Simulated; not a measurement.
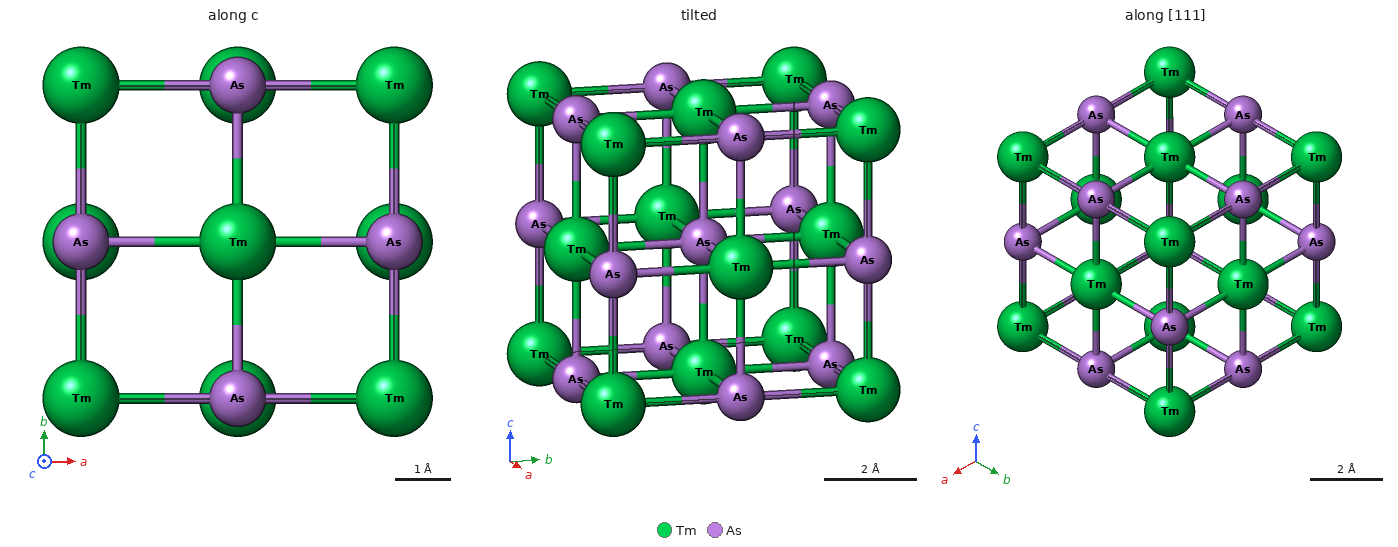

Drawn in the ball-and-stick manner and seen along the c axis, slightly off an axis and along [111]. The edges of the conventional unit cell are marked.

The cell is given by a = 5.79 Å, b = 5.79 Å, c = 5.79 Å, α = 90.00°, β = 90.00°, γ = 90.00°.

Question: Determine the stoichiometry.

Answer: TmAs. The cell holds 4 Tm, 4 As, counting shared atoms by their share.

Question: What are the crystal system and the lattice centring?

Answer: Face-centred cubic.

Question: Which space group does it belong to?

Answer: Fm-3m (No. 225), with Tm on 4a and As on 4b.

Question: Which known structure type is this?

Answer: Rock salt (NaCl type).

Question: Describe the coordination of As.

Answer: Each As has six Tm in an octahedral arrangement at about 2.9 Å.

Question: Describe the connectivity.

Answer: The bonds build a three-dimensional framework.

The structure comes from a structure as deposited in the Crystallography Open Database. The cell was then strained or its atoms displaced on purpose. It was run through an electronic-structure code as a DFT input.

Cost: the run behind this (2 atoms in its input) took 97 s of wall time on one thread of Arm Neoverse V1, with a peak memory of 0.52 GiB. Launch command: `dft run input.yaml --threads 1 --pin off --max-ram 3072MiB --backend cpu --events-out ev --progress --plain --runs-dir out`. The host was shared with other jobs. The program was a development build.
